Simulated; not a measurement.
# SiO2: freezing in a mode, part 2 of 2

Aim: for SiO2, trace the energy along mode 22.

DFT r2SCAN, scalar-relativistic, plane waves, PAW.

## 11. At x = -0.030 Å

File input.yaml:

```yaml
crystal:
  lattice:
    - [4.924968351, 0.0, 0.0]
    - [-2.4624841755, 4.2651477048, 0.0]
    - [0.0, 0.0, 5.417469852]
  atoms:
    - { symbol: Si, position: [0.4688959251, 0.002203823, 0.3337933149] }
    - { symbol: Si, position: [-0.0017663447, 0.4701347561, 0.6670353379] }
    - { symbol: Si, position: [0.5287865689, 0.5327567367, -0.0008286528] }
    - { symbol: O, position: [0.4124951401, 0.2632274389, 0.2183582836] }
    - { symbol: O, position: [0.7307618451, 0.144795267, 0.5479536939] }
    - { symbol: O, position: [0.8590789723, 0.5863450605, 0.8784876897] }
    - { symbol: O, position: [0.2732747646, 0.4143143017, 0.7882594125] }
    - { symbol: O, position: [0.1445817733, 0.7317361867, 0.4519014021] }
    - { symbol: O, position: [0.5869763869, 0.8506373145, 0.1150395181] }
basis:
  ecutwfc: 500
kpoints:
  mp_grid: { grid: [6, 6, 4] }
hamiltonian:
  xc: r2scan
scf:
  occupations: { method: gaussian, width: 0.05 }
output:
  forces: true
  stress: true
  eigenvalues: true
```

Run with:

```sh
dft run input.yaml --threads 2 --pin off --max-ram 5120MiB --backend cpu --events-out ev --progress --plain --runs-dir out
```

The log of the run, cut to the lines that bear on the results:

```text
Warning: RAYON_NUM_THREADS=2 ignored (pool sized by the plan → 2); use --threads N
[...]
Pseudopotentials: kind: paw
Pseudopotential: Si, paw, valence charge 4, recommended cutoff 500 eV (meta_gga), Si.paw
Pseudopotential: O, paw, valence charge 6, recommended cutoff 500 eV (meta_gga), O.paw
Functional definition: r2SCAN
[...]
Crystal: 9 atoms, lattice volume = 113.798 Å³
Basis set: ecut = 500 eV, 2869 PW (Γ), exchange–correlation on 144×144×160 points (64 copies of the dense FFT grid, shifted against one another)
Bands: 33, of which v1, the nominal top of the filled ones, is band 24 counted from 1 (23 counted from 0)
Symmetry: 1 space group operations
Space group: P1 (ITA 1), of the structure as read, at distance tolerance 4.8e-5 Å
k-points: 76 of 144 (time reversal used)
[...]
SCF converged after 7 iterations
Free energy (F): -5340.144441 eV
[...]
E sigma→0 (E₀):  -5340.144441 eV
Fermi energy:    5.314689 eV
[...]
--- Forces (eV/Å), atoms counted from 1 ---
  atom   1  Si     0.92171996    -1.17239246    -0.14546417
  atom   2  Si     1.23154299    -0.41902213    -0.37044085
  atom   3  Si     1.72043485    -1.07196967     0.51648250
  atom   4  O     -0.65784582     1.50413274    -1.22198344
  atom   5  O      0.24744696     0.05349819     0.11882633
  atom   6  O     -1.36669012     0.13733766     1.17725265
  atom   7  O     -1.43652253    -0.33679090    -1.21410368
  atom   8  O      0.15669382    -0.04020009    -0.06484192
[...]
--- Stress (GPa, compression-positive) ---
       -0.949635      -1.218684       1.268135
       -1.218680       2.084902       2.037538
        1.268135       2.037532       0.690786
  P = ⅓ Tr σ = 0.6087 GPa (6.087 kbar)
--- Band table (eV; the first three rows and the last of 76) ---
[...]
```

Wall time 20 s (2 threads of Oxide Virtual Turin-like (Zen 5), shared host); peak memory 0.71 GiB.

## 12. At x = 0.105 Å

File input.yaml:

```yaml
crystal:
  lattice:
    - [4.924968351, 0.0, 0.0]
    - [-2.4624841755, 4.2651477048, 0.0]
    - [0.0, 0.0, 5.417469852]
  atoms:
    - { symbol: Si, position: [0.470924696, -0.0077133807, 0.3317233977] }
    - { symbol: Si, position: [0.0061822066, 0.4665887875, 0.6653763175] }
    - { symbol: Si, position: [0.5371865749, 0.5232909877, 0.0029002848] }
    - { symbol: O, position: [0.4165422619, 0.2865032223, 0.2029455083] }
    - { symbol: O, position: [0.7345342838, 0.1456925594, 0.5493615721] }
    - { symbol: O, position: [0.8407476031, 0.587517036, 0.8924925868] }
    - { symbol: O, position: [0.2513375822, 0.4101751962, 0.7738925554] }
    - { symbol: O, position: [0.1464397872, 0.7311240882, 0.4511455917] }
    - { symbol: O, position: [0.5853073937, 0.8702934052, 0.1301621857] }
basis:
  ecutwfc: 500
kpoints:
  mp_grid: { grid: [6, 6, 4] }
hamiltonian:
  xc: r2scan
scf:
  occupations: { method: gaussian, width: 0.05 }
output:
  forces: true
  stress: true
  eigenvalues: true
  write_density: true
  write_potential: true
  elf: true
  volumetric_format: npy
```

Run with:

```sh
dft run input.yaml --threads 2 --pin off --max-ram 5120MiB --backend cpu --events-out ev --progress --plain --runs-dir out
```

The log of the run, cut to the lines that bear on the results:

```text
[...]
SCF converged after 7 iterations
Free energy (F): -5338.436951 eV
[...]
E sigma→0 (E₀):  -5338.436951 eV
Fermi energy:    5.249880 eV
[...]
--- Forces (eV/Å), atoms counted from 1 ---
  atom   1  Si    -3.55403788     3.60077868     3.08595024
  atom   2  Si    -5.35957740     1.35803761    -0.73218684
  atom   3  Si    -6.23547227     4.00993837    -2.37631282
  atom   4  O      0.99006551    -5.65587836     5.32432618
  atom   5  O     -0.87489841    -0.22091678    -0.36995812
  atom   6  O      5.78281843     0.47819400    -3.95308830
  atom   7  O      6.09244018     0.17542293     3.98758575
  atom   8  O     -0.54776249     0.11211385     0.19391809
[...]
--- Stress (GPa, compression-positive) ---
       14.309330       2.035578      -5.953099
        2.035579       0.548607      -7.259932
       -5.953098      -7.259928       8.691712
  P = ⅓ Tr σ = 7.8499 GPa (78.499 kbar)
--- Band table (eV; the first three rows and the last of 76) ---
[...]
```

Wall time 23 s (2 threads of Oxide Virtual Turin-like (Zen 5), shared host); peak memory 0.71 GiB.

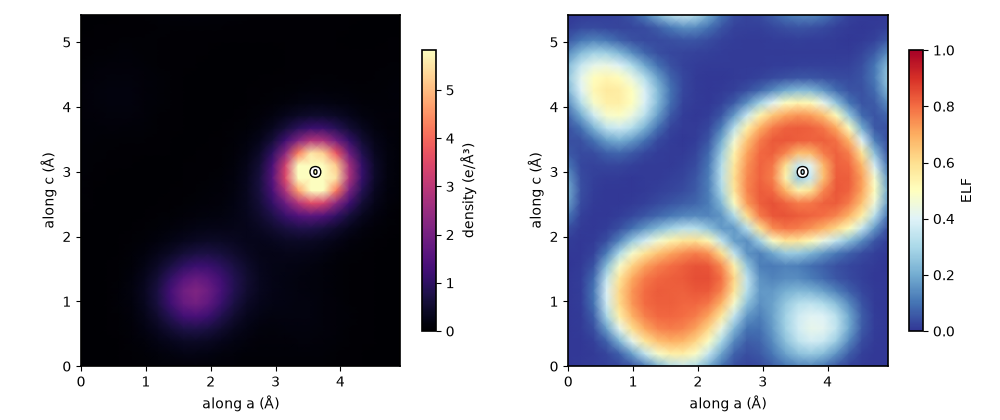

Density (left) and ELF (right) in a lattice plane of the grid's cell (edges 4.92 and 5.42 Å, at 0.146 of the third edge), which holds O. Only atoms in the plane are labelled; the density scale stops at 5.83 e/Å³. Both are smooth fields of the valence electrons: close to the nuclei they are not physical.

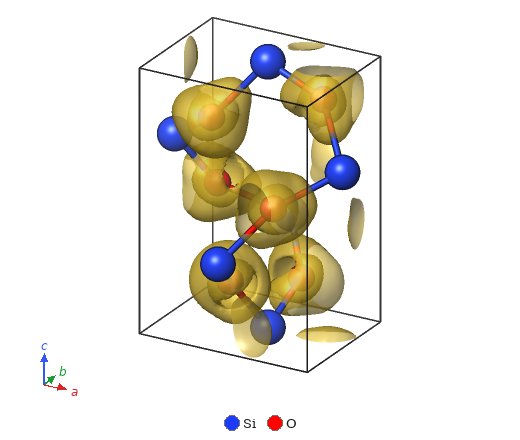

Surface of ELF = 0.80, drawn in one cell.

The highest ELF values outside the cores: 0.86 on the O–Si line, 0.8 Å from O; 0.86 in the shell around O, 0.6 Å from O; 0.86 beside O, off the lines to its neighbours, 0.7 Å from O.

## 13. Results of the scan

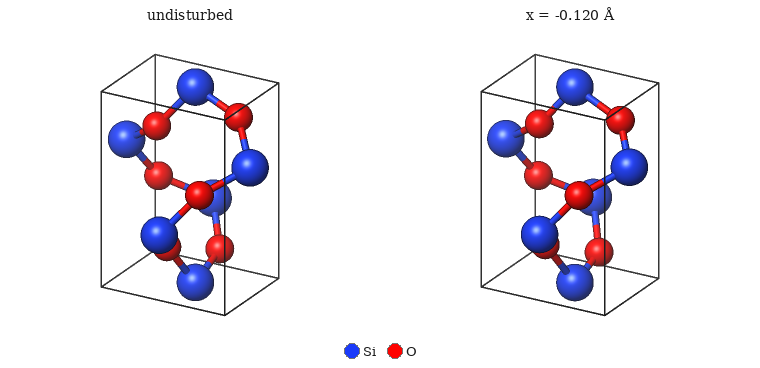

The undisturbed cell and the costliest point of the scan, at one scale, with neighbouring cells.

The scan, with free energies counted from the undisturbed cell:

```csv
x (Å),ΔE (meV/cell),force along the mode (eV/Å),pressure (GPa),gap on the mesh (eV)
-0.120,2457.1,43.214,10.3,6.58
-0.090,1348.9,30.923,5.7,6.60
-0.060,589.0,19.913,2.5,6.59
-0.030,145.7,9.746,0.6,6.59
0.000,0.0,0.000,0.0,6.59
0.030,145.6,-9.738,0.6,6.59
0.060,588.3,-19.880,2.5,6.59
0.090,1346.6,-30.841,5.7,6.60
0.105,1853.2,-36.762,7.8,6.60
0.120,2451.3,-43.051,10.3,6.59
```

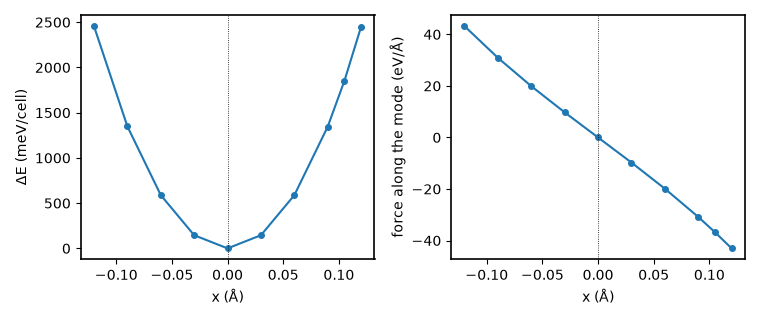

ΔE and force along the mode along the scan.

## 14. Summary of results

This closing draws on all 2 parts.

| quantity | value |
| --- | --- |
| harmonic wavenumber of the mode | 1072 cm⁻¹ |
| the same from the force at an amplitude of 0.030 Å | 1075 cm⁻¹ |

**Reading.** The force at the smallest amplitude gives 1075 cm⁻¹ against 1072 cm⁻¹ from the phonon run, so the curve is close to a parabola there. No sampled point lies below the undisturbed cell. The gap on the mesh stays between 6.58 and 6.60 eV.
